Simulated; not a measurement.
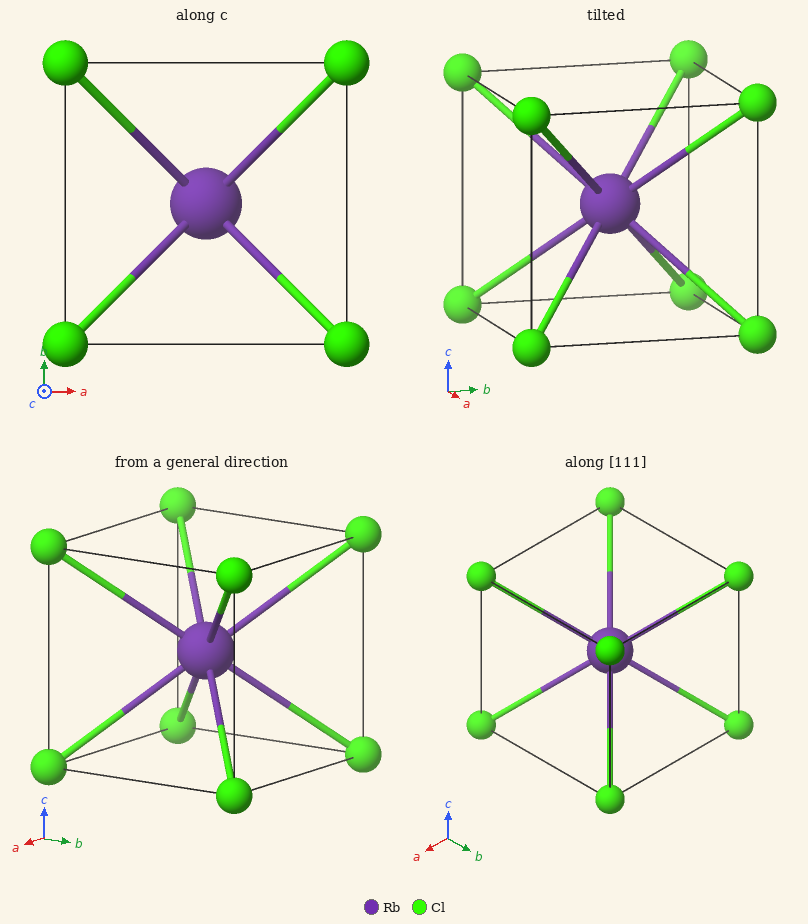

The crystal in a ball-and-stick representation, seen along the c axis, slightly off an axis, from a general direction and along [111]. One conventional unit cell is framed, with atoms on its boundary repeated.

Size of the cell: a = 4.00 Å, b = 4.00 Å, c = 4.00 Å, α = 90.00°, β = 90.00°, γ = 90.00°.

### What is the formula unit?

RbCl. The cell holds 1 Rb, 1 Cl, counting shared atoms by their share.

### Identify the structure type.

Caesium chloride (CsCl, B2) type.

### Which atoms are bonded to Rb?

Each Rb has eight Cl in a cubic arrangement at about 3.5 Å.

Its origin is a measured structure from the Crystallography Open Database. The final geometry of a relaxation with the program, DFT PBE, scalar-relativistic, plane waves, PAW is shown.

Cost: the PBE cell relaxation behind this (2 atoms in its input) needed 5.4 s on one thread of Arm Neoverse V2, with a peak memory of 0.29 GiB. The host was shared, so the time is rough. The program was a development build.
